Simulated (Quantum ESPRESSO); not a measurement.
# PtSe2 (Sudovikovite) (P-3m1) in Quantum ESPRESSO: reference runs

Reference runs on PtSe2 (Sudovikovite): the cell as given and a disturbed copy.

All numbers are computed with Quantum ESPRESSO 7.5; they aren't measurements. Logs are shortened: lines on timing, memory, paths and dates and some standing lists are left out, and cuts for length are marked.

## Step 1: Starting point

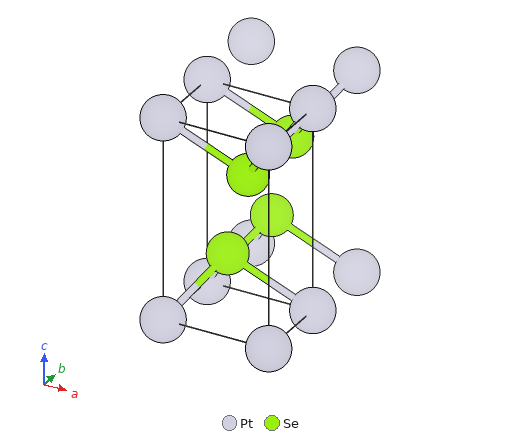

The structure, seen slightly off an axis (platinum light grey, selenium green).

## Step 2: Single point, PBE

The input, pw.in:

```
&CONTROL
  calculation = 'scf'
  prefix = 'pwscf'
  outdir = './tmp'
  pseudo_dir = './pseudo'
  tprnfor = .true.
  tstress = .true.
  disk_io = 'nowf'
/
&SYSTEM
  ibrav = 0
  nat = 3
  ntyp = 2
  ecutwfc = 55
  ecutrho = 440
  nbnd = 21
  occupations = 'smearing'
  smearing = 'fd'
  degauss = 0.00367493
/
&ELECTRONS
  conv_thr = 6d-10
  electron_maxstep = 120
  mixing_beta = 0.5
/
ATOMIC_SPECIES
Pt   195.0840 pt_pbe_v1.4.uspp.F.UPF
Se    78.9710 Se_pbe_v1.uspp.F.UPF
CELL_PARAMETERS angstrom
   3.7240000000    0.0000000000    0.0000000000
  -1.8620000000    3.2250786037    0.0000000000
   0.0000000000    0.0000000000    5.0620000000
ATOMIC_POSITIONS crystal
Pt     0.0000000000    0.0000000000    0.0000000000
Se     0.6666666667    0.3333333333    0.7500000000
Se     0.3333333333    0.6666666667    0.2500000000
K_POINTS automatic
8 8 5 0 0 0
```

Potentials or basis: SSSP 1.3 efficiency PBE.

Started as:

```sh
$ OMP_NUM_THREADS=1 pw.x -in pw.in > pw.out
```

pw.out:

```text
This program is part of the open-source Quantum ESPRESSO suite
     for quantum simulation of materials; please cite
[... 9 lines left out ...]
     --------------------
     sticks:   dense  smooth     PW     G-vecs:    dense   smooth      PW
     Sum        1507     745    211                64041    22605    3547

     Using Slab Decomposition

     bravais-lattice index     =            0
     lattice parameter (alat)  =       7.0373  a.u.
     unit-cell volume          =     410.2690 (a.u.)^3
     number of atoms/cell      =            3
     number of atomic types    =            2
     number of electrons       =        28.00
     number of Kohn-Sham states=           21
     kinetic-energy cutoff     =      55.0000  Ry
     charge density cutoff     =     440.0000  Ry
     scf convergence threshold =      6.0E-10
     mixing beta               =       0.5000
     number of iterations used =            8  plain     mixing
     Exchange-correlation= SLA  PW   PBE  PBE
                           (   1   4   3   4   0   0   0)

     celldm(1)=   7.037340  celldm(2)=   0.000000  celldm(3)=   0.000000
     celldm(4)=   0.000000  celldm(5)=   0.000000  celldm(6)=   0.000000

     crystal axes: (cart. coord. in units of alat)
               a(1) = (   1.000000   0.000000   0.000000 )
               a(2) = (  -0.500000   0.866025   0.000000 )
               a(3) = (   0.000000   0.000000   1.359291 )

     reciprocal axes: (cart. coord. in units 2 pi/alat)
               b(1) = (  1.000000  0.577350 -0.000000 )
               b(2) = (  0.000000  1.154701  0.000000 )
               b(3) = (  0.000000 -0.000000  0.735678 )

     PseudoPot. # 1 for Pt read from file:
     pt_pbe_v1.4.uspp.F.UPF
     Pseudo is Ultrasoft + core correction, Zval = 16.0
     Generated by new atomic code, or converted to UPF format
     Using radial grid of  985 points,  6 beta functions with:
                l(1) =   0
                l(2) =   0
                l(3) =   1
                l(4) =   1
                l(5) =   2
                l(6) =   2
     Q(r) pseudized with  8 coefficients,  rinner =    1.300   1.300   1.300
                                                       1.300   1.300

     PseudoPot. # 2 for Se read from file:
     Se_pbe_v1.uspp.F.UPF
     Pseudo is Ultrasoft + core correction, Zval =  6.0
     Generated by new atomic code, or converted to UPF format
     Using radial grid of  877 points,  6 beta functions with:
                l(1) =   0
                l(2) =   0
                l(3) =   1
                l(4) =   1
                l(5) =   2
                l(6) =   2
     Q(r) pseudized with  8 coefficients,  rinner =    1.300   1.300   1.300
                                                       1.300   1.300

     atomic species   valence    mass     pseudopotential
     Pt               16.00   195.08400     Pt( 1.00)
     Se                6.00    78.97100     Se( 1.00)

     12 Sym. Ops., with inversion, found

   Cartesian axes

     site n.     atom                  positions (alat units)
         1        Pt     tau(   1) = (   0.0000000   0.0000000   0.0000000  )
         2        Se     tau(   2) = (   0.5000000   0.2886751   1.0194683  )
         3        Se     tau(   3) = (  -0.0000000   0.5773503   0.3398228  )

     number of k points=    40  Fermi-Dirac smearing, width (Ry)=  0.0037
                       cart. coord. in units 2pi/alat
        k(    1) = (   0.0000000   0.0000000   0.0000000), wk =   0.0062500
        k(    2) = (   0.0000000   0.0000000   0.1471355), wk =   0.0125000
        k(    3) = (   0.0000000   0.0000000   0.2942710), wk =   0.0125000
        k(    4) = (   0.0000000   0.1443376   0.0000000), wk =   0.0375000
        k(    5) = (   0.0000000   0.1443376   0.1471355), wk =   0.0375000
        k(    6) = (   0.0000000   0.1443376   0.2942710), wk =   0.0375000
[... 32 lines left out ...]
        k(   39) = (  -0.1250000   0.5051815  -0.1471355), wk =   0.0750000
        k(   40) = (  -0.1250000   0.5051815  -0.2942710), wk =   0.0750000

     Dense  grid:    64041 G-vectors     FFT dimensions: (  48,  48,  64)

     Smooth grid:    22605 G-vectors     FFT dimensions: (  36,  36,  45)

     Initial potential from superposition of free atoms

     starting charge      27.4998, renormalised to      28.0000

     negative rho (up, down):  1.852E-01 0.000E+00
     Starting wfcs are   20 randomized atomic wfcs +    1 random wfcs

     Self-consistent Calculation

     iteration #  1     ecut=    55.00 Ry     beta= 0.50
     Davidson diagonalization with overlap
     ethr =  1.00E-02,  avg # of iterations =  5.2

     negative rho (up, down):  1.707E-01 0.000E+00

     total energy              =    -296.99490019 Ry
     estimated scf accuracy    <       2.05142678 Ry

     iteration #  2     ecut=    55.00 Ry     beta= 0.50
     Davidson diagonalization with overlap
     ethr =  7.33E-03,  avg # of iterations =  2.0

     negative rho (up, down):  1.743E-01 0.000E+00

     total energy              =    -297.62180272 Ry
     estimated scf accuracy    <       2.74259347 Ry
[... 55 lines left out ...]
     iteration #  9     ecut=    55.00 Ry     beta= 0.50
     Davidson diagonalization with overlap
     ethr =  3.81E-10,  avg # of iterations =  4.5

     negative rho (up, down):  1.723E-01 0.000E+00

     total energy              =    -297.98066010 Ry
     estimated scf accuracy    <          9.8E-09 Ry

     iteration # 10     ecut=    55.00 Ry     beta= 0.50
     Davidson diagonalization with overlap
     ethr =  3.51E-11,  avg # of iterations =  3.3

     negative rho (up, down):  1.723E-01 0.000E+00

     End of self-consistent calculation

          k = 0.0000 0.0000 0.0000 (  2813 PWs)   bands (ev):

   -42.6555 -42.6555 -42.5671  -4.4965  -1.6664   4.0242   4.7282   4.7282
     7.1894   7.1894   8.6366  10.1542  10.1542  11.6309  12.6907  12.6907
    14.8414  15.4398  18.5277  18.5277  23.0520

          k = 0.0000 0.0000 0.1471 (  2807 PWs)   bands (ev):

   -42.6555 -42.6555 -42.5671  -4.3506  -2.0137   4.5428   4.7461   4.7461
     7.1780   7.1780   8.6008   9.9888   9.9888  10.7879  12.9791  12.9791
    15.1500  16.2763  18.3870  18.3870  21.9842

          k = 0.0000 0.0000 0.2943 (  2866 PWs)   bands (ev):

   -42.6555 -42.6555 -42.5672  -4.0103  -2.6338   4.7755   4.7755   5.5453
     7.1613   7.1613   8.3793   9.6729   9.7577   9.7577  13.4510  13.4510
    15.8678  17.3811  18.0708  18.0708  20.5264
[... 43 lines left out ...]
          k = 0.0000 0.4330 0.1471 (  2821 PWs)   bands (ev):

   -42.6659 -42.6581 -42.5656  -3.1676  -2.1887   4.0320   5.1191   5.2352
     6.5860   7.1990   7.6168   8.6275   8.7500   9.8296  11.5597  12.7714
    15.4262  16.4919  19.7332  20.3945  20.8358

          k = 0.0000 0.4330 0.2943 (  2818 PWs)   bands (ev):

   -42.6659 -42.6581 -42.5656  -2.9915  -2.3669   3.8992   4.9263   5.1774
     6.7283   7.2169   7.7656   8.3707   9.0443  10.3459  11.8664  12.1932
    15.2710  16.3403  19.6550  21.0292  21.2502

          k = 0.0000-0.5774 0.0000 (  2834 PWs)   bands (ev):

   -42.6677 -42.6585 -42.5653  -2.6405  -2.5663   3.8760   5.3968   5.8875
     6.9756   7.5102   7.6754   7.7039   7.7865   8.2427  11.8954  13.5830
    16.0163  17.0695  18.3444  18.5916  22.5053

          k = 0.0000-0.5774 0.1471 (  2838 PWs)   bands (ev):

   -42.6677 -42.6585 -42.5653  -2.7147  -2.4518   3.7665   5.3193   5.6242
     6.6898   7.6102   7.6887   7.9014   7.9119   8.7405  12.4200  13.0745
    15.3866  16.5360  19.4301  19.8965  21.1103

          k = 0.0000-0.5774 0.2943 (  2836 PWs)   bands (ev):

   -42.6677 -42.6585 -42.5653  -2.7612  -2.3383   3.5717   5.2105   5.3875
     6.3385   7.6666   7.6906   7.9783   8.2960   9.6656  12.3424  12.8096
    15.3861  16.2445  18.8569  21.0410  21.0854

          k = 0.1250 0.2165 0.0000 (  2813 PWs)   bands (ev):

   -42.6601 -42.6569 -42.5663  -3.9899  -1.8827   4.6037   5.0453   5.0772
     6.4979   6.7051   7.8602   9.2588   9.2617  10.9181  12.2330  12.7913
    16.7443  17.0143  18.3237  19.5817  20.0581

          k = 0.1250 0.2165 0.1471 (  2826 PWs)   bands (ev):

   -42.6601 -42.6569 -42.5664  -3.8570  -2.1123   4.4828   5.0132   5.4599
     6.4296   6.7331   7.8928   9.2680   9.5530  10.4823  12.2820  12.7105
    16.4278  17.2724  18.5487  18.9989  20.2330

          k = 0.1250 0.2165 0.2943 (  2831 PWs)   bands (ev):
[... 101 lines left out ...]
          k = 0.0000 0.4330-0.1471 (  2821 PWs)   bands (ev):

   -42.6659 -42.6581 -42.5656  -3.0240  -2.4092   4.4048   5.3365   5.5942
     6.2132   7.0317   7.6653   8.1241   8.6422   8.6470  13.1149  13.1971
    15.5560  17.1337  19.4782  19.5249  20.3271

          k = 0.0000 0.4330-0.2943 (  2818 PWs)   bands (ev):

   -42.6659 -42.6581 -42.5656  -2.7945  -2.6120   4.1162   5.1012   5.2324
     6.5577   7.1297   7.9281   7.9959   8.9422   9.4975  12.4561  12.8347
    15.6097  16.7931  18.8635  20.6257  21.0095

          k =-0.1250 0.3608-0.1471 (  2816 PWs)   bands (ev):

   -42.6640 -42.6584 -42.5657  -3.2866  -2.2741   4.8095   5.0815   5.4334
     6.2370   6.4793   7.7672   8.3456   8.9234   9.6041  12.3733  13.0464
    16.4545  17.8197  18.3597  19.7263  19.9274

          k =-0.1250 0.3608-0.2943 (  2817 PWs)   bands (ev):

   -42.6640 -42.6584 -42.5658  -3.0079  -2.5774   4.4761   4.8032   5.5409
     6.4592   6.6606   7.8446   8.6376   9.2613   9.5804  11.8350  12.9835
    16.5358  17.2620  19.3754  19.4989  20.3371

          k =-0.1250 0.5052-0.1471 (  2823 PWs)   bands (ev):

   -42.6667 -42.6595 -42.5653  -2.6810  -2.5009   4.1011   5.1951   6.0358
     6.0541   6.8063   7.6661   7.7812   8.4806   9.1927  12.2402  12.8587
    15.9555  17.4114  18.7296  20.2984  20.8069

          k =-0.1250 0.5052-0.2943 (  2820 PWs)   bands (ev):

   -42.6667 -42.6595 -42.5653  -2.6440  -2.4866   3.9086   4.9759   5.6950
     6.2770   6.9457   7.6992   7.7936   8.8013   9.2952  12.1808  13.3028
    16.0484  16.9943  18.9147  20.2785  20.7532

     the Fermi energy is    11.2754 ev

!    total energy              =    -297.98066011 Ry
     estimated scf accuracy    <          5.5E-11 Ry
     smearing contrib. (-TS)   =      -0.00040291 Ry
     internal energy E=F+TS    =    -297.98025720 Ry

     The total energy is F=E-TS. E is the sum of the following terms:
     one-electron contribution =     -90.31560680 Ry
     hartree contribution      =      60.56986841 Ry
     xc contribution           =    -116.37060381 Ry
     ewald contribution        =    -151.86391500 Ry

     convergence has been achieved in  10 iterations

     negative rho (up, down):  1.723E-01 0.000E+00

     Forces acting on atoms (cartesian axes, Ry/au):

     atom    1 type  1   force =     0.00000000    0.00000000    0.00000000
     atom    2 type  2   force =     0.00000000    0.00000000   -0.02278060
     atom    3 type  2   force =     0.00000000    0.00000000    0.02278060

     Total force =     0.032217     Total SCF correction =     0.000006

     Computing stress (Cartesian axis) and pressure

     negative rho (up, down):  1.723E-01 0.000E+00
          total   stress  (Ry/bohr**3)                   (kbar)     P=       70.89
   0.00052355   0.00000000   0.00000000           77.02        0.00        0.00
   0.00000000   0.00052355  -0.00000000            0.00       77.02       -0.00
   0.00000000   0.00000000   0.00039855            0.00        0.00       58.63

=------------------------------------------------------------------------------=
   JOB DONE.
=------------------------------------------------------------------------------=
```

Wall time 56 s (1 thread of Arm Neoverse V1, shared host); peak memory 0.29 GiB.

Results:

* Free energy: -4054.2334 eV
* Pressure: 7.1 GPa
* Largest force: 0.586 eV/Å
* Band gap on the k mesh: none (metal or under the smearing width)

Forces in eV/Å, atoms in the order of the input:
```
Pt   0.000  0.000  0.000
Se   0.000  0.000 -0.586
Se   0.000  0.000  0.586
```

Levels at points of the mesh, in eV from the Fermi level:
```csv
k point,band 12,band 13,band 14,band 15,band 16,band 17
"(0.00, 0.00, 0.00)",-1.12,-1.12,0.36,1.42,1.42,3.57
"(0.00, -0.50, 0.00)",-3.57,-3.49,-3.03,0.62,2.31,4.74
```

(Part 1 of 2 ends here.)
